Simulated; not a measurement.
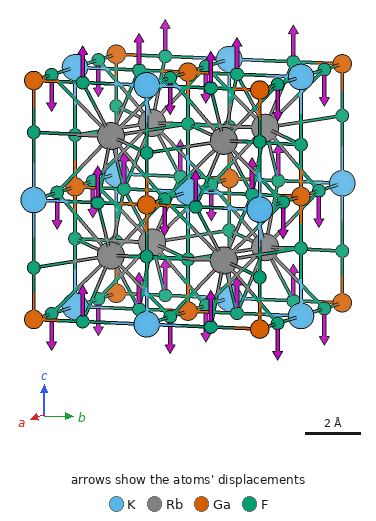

One vibrational mode of a crystal of KRb₂GaF₆ at the zone centre. The purple arrows are the displacements of the atoms (eigenvector over the root of the mass), of arbitrary overall length and sign. A ball-and-stick model of the conventional cell (4 times the calculation's cell), seen slightly off an axis. Lengths and directions refer to the drawn axes.

Computed with an electronic-structure code, DFT PBEsol, scalar-relativistic, plane waves, PAW.

Input file:
```yaml
crystal:
  lattice:
    - [0.0, 4.3963333418, 4.3963333418]
    - [4.3963333418, 0.0, 4.3963333418]
    - [4.3963333418, 4.3963333418, 0.0]
  atoms:
    - { symbol: K, position: [0.5, 0.5, 0.5] }
    - { symbol: Rb, position: [0.75, 0.75, 0.75] }
    - { symbol: Rb, position: [0.25, 0.25, 0.25] }
    - { symbol: Ga, position: [0.0, 0.0, 0.0] }
    - { symbol: F, position: [0.7834078529, 0.2165921471, 0.7834078529] }
    - { symbol: F, position: [0.2165921471, 0.2165921471, 0.7834078529] }
    - { symbol: F, position: [0.7834078529, 0.7834078529, 0.2165921471] }
    - { symbol: F, position: [0.7834078529, 0.2165921471, 0.2165921471] }
    - { symbol: F, position: [0.2165921471, 0.7834078529, 0.2165921471] }
    - { symbol: F, position: [0.2165921471, 0.7834078529, 0.7834078529] }
basis:
  ecutwfc: 420
kpoints:
  mp_grid: { grid: [6, 6, 6] }
hamiltonian:
  xc: pbesol
scf:
  occupations: { method: gaussian, width: 0.05 }
output:
  eigenvalues: true
phonons:
  method: fd
  supercell: [1, 1, 1]
  amplitude: 0.02
  eigenvectors: true
  dielectric: false
```

Command:
```bash
dft run input.yaml --threads 2 --pin off --max-ram 5120MiB --backend cpu --events-out ev --progress --plain --runs-dir out
```

Frequencies are those without the non-analytic (LO–TO) term.

Question: What mode is this, and where does it lie in the spectrum?

Answer: This is the T₂u mode (triply degenerate; one member of the set is drawn) at 145 cm⁻¹, optical level 4 of 10, counted from below (1 lower level is imaginary, so the structure is unstable), silent by symmetry (neither infrared- nor Raman-active). The K and Rb and Ga atoms stay at rest; atoms of one kind move against one another, with no net shift of their sublattice.

The PBEsol phonon run behind this took 39 s (wall time) on 2 threads of Intel Xeon 6975P-C (Granite Rapids), with a peak memory of 0.83 GiB. The host was shared, so the time is rough. The program was a development build.
